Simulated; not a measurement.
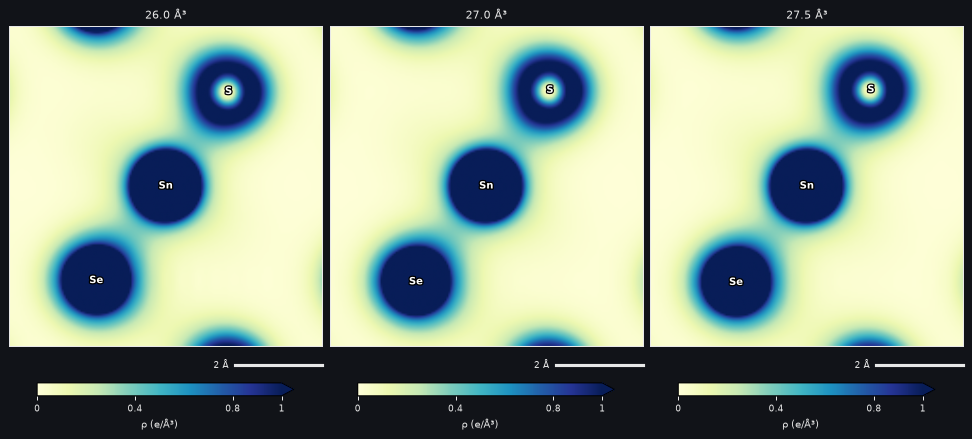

SnSeS. The valence electron density of cells scaled evenly to different volumes (given per atom above each panel), on the (110) plane of each (indices in the axes of the cell below), at one length scale and on one colour scale.

A structure from a database of computed crystals, not necessarily the ambient phase.

Theory: Kohn-Sham DFT of a periodic cell, PBEsol, built-in PAW.

The density is the valence pseudo-density of a PAW calculation; it isn't the true density close to the nuclei.

The largest cell:

```xyz
3
Lattice="3.8340 0.0000 0.0000 -1.9170 3.3203 0.0000 0.0000 0.0000 6.4888" Properties=species:S:1:pos:R:3 pbc="T T T"
Sn    0.0000    2.2135    0.0496
Se    0.0000    0.0000    4.9167
S     1.9170    1.1068    1.5225
```

| volume (Å³/atom) | Sn–S contact in the plane (Å) | ρ at its midpoint (e/Å³) | pressure (GPa) | gap on the mesh (eV) | 
| --- | --- | --- | --- | --- |
| 25.98 | 2.608 | 0.420 | −0.7 | 0.93 | 
| 26.50 | 2.625 | ? | ? | ? | 
| 27.01 | 2.642 | 0.398 | −3.0 | 0.86 | 
| 27.53 | 2.659 | 0.387 | −4.0 | 0.83 | 

Estimate the missing row, and compare with the calculation.

Answer. Over the known rows ln ρ falls by 1.60 per Å of Sn–S distance (a least-squares line), which gives 0.409 e/Å³ at 2.625 Å; the calculation gives 0.408 e/Å³. For the pressure, a straight line in volume between the neighbouring rows gives −1.9 GPa; the calculation gives −1.9. For the gap on the mesh, a straight line in volume between the neighbouring rows gives 0.89 eV; the calculation gives 0.89.

Time and hardware: 4 timed runs behind this (PBEsol single point; inputs of 3 atoms) took 4.8 to 5.2 s of wall time each, on one thread of Intel Xeon at 2.3 GHz. Launch command: `dft run input.yaml --threads 1 --pin off --max-ram 3584MiB --backend cpu --events-out ev --progress --plain --runs-dir out`. The hosts were shared, and the program was a development build.
